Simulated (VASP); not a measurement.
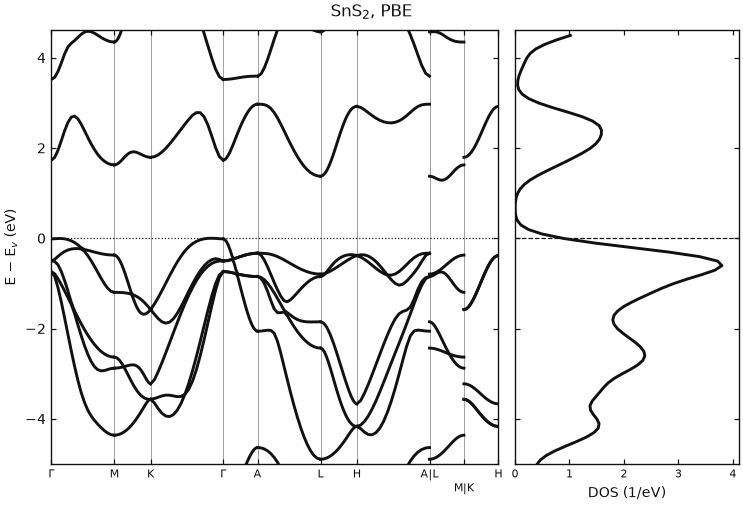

Band structure and density of states. Energies are counted from the top of the valence band. The DOS curve is built from the levels of the k mesh with Gaussians 0.55 eV wide, which also blur the band edges; ripples of that width can come from the mesh.

System: CdI2-type SnS2, space group P-3m1, 3 atoms in the cell.

```cif
data_structure
_symmetry_space_group_name_H-M 'P 1'
_symmetry_Int_Tables_number 1
_cell_length_a 3.6668
_cell_length_b 3.6668
_cell_length_c 5.8015
_cell_angle_alpha 90.000
_cell_angle_beta 90.000
_cell_angle_gamma 120.000
_cell_volume 67.55
loop_
_atom_site_label
_atom_site_type_symbol
_atom_site_fract_x
_atom_site_fract_y
_atom_site_fract_z
_atom_site_occupancy
Sn1 Sn 0.00000 0.00000 0.00000 1
S1 S 0.33333 0.66667 0.25479 1
S2 S 0.66667 0.33333 0.74521 1
```

Level of theory: PBE with D3(BJ) dispersion, VASP PAW PBE potentials, release 64 (Sn_d, S), no spin polarisation, no spin-orbit coupling, 12×12×6 k mesh, 520 eV cutoff, Gaussian smearing of 0.02 eV; code VASP.

What does the band structure say about the gap?

Answer. The bands leave a gap. The gap along this path is 1.29 eV and indirect, from the valence-band top between K and Γ to the conduction-band bottom between L and M; the smallest direct gap is 1.74 eV, at Γ. At L the lowest conduction band lies only 0.09 eV higher. At Γ the top valence band lies only 0.01 eV lower.

How much do the top valence band and the lowest conduction band disperse along the path?

Answer. The top valence band spans 1.6 eV and the lowest conduction band 1.7 eV.

Spin-orbit coupling is left out, which matters for Sn. LDA, GGA and most meta-GGA functionals understate gaps. The cell was derived from a database entry in an earlier step, so it needn't be the measured one.

Run time: the PBE+D3(BJ) band structure behind this (3 atoms in its input) needed 2.8 min on one MPI rank of AMD EPYC 9R14 (Zen 4). Command: `mpirun -np 1 vasp_std > vasp.out`. The host was shared with other jobs.
